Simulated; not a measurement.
System: Pt, space group Fm-3m (No. 225).

The given structure:
```yaml
crystal:
  lattice:
    - [0.00000, 1.98713, 1.98713]
    - [1.98713, 0.00000, 1.98713]
    - [1.98713, 1.98713, 0.00000]
  atoms:
    - { symbol: Pt, position: [0.00000, 0.00000, 0.00000] }
```

Computed with an electronic-structure code: mode Grüneisen parameters, minus d ln(frequency) over d ln(volume), from cells at 0.98 and 1.02 times the rest volume with shape and atoms relaxed, modes matched by rank; plane waves with PAW datasets, Γ-centred k mesh. Level: PBE, no spin polarisation.

wave cutoff 420 eV; k mesh 20×20×20; occupations Fermi–Dirac; smearing width 0.15 eV; phonon method linear response; q mesh 2×2×2.

What does the calculation give for the mode Grüneisen parameters against frequency?

They run from 2.26 to 2.76; none is negative, so every mode shown stiffens under compression.

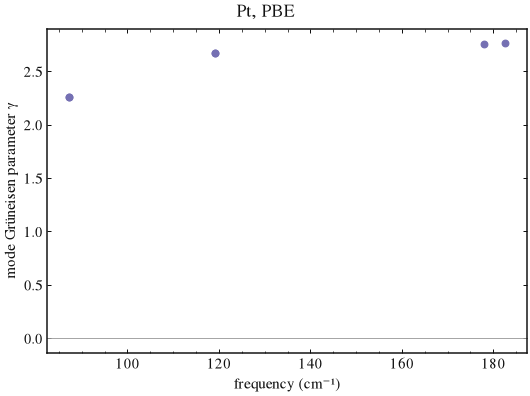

Caveats: metal sensitive to the k mesh.

Wall-clock times: PBE single point (2 runs), 1.7 to 1.8 s each; PBE cell relaxation, 12 s; PBE phonon run (3 runs), 65 to 66 s each. They ran on one thread of Intel Xeon Platinum 8488C (Sapphire Rapids). This isn't a like-for-like benchmark. The hosts were shared with other jobs. The program was a development build.
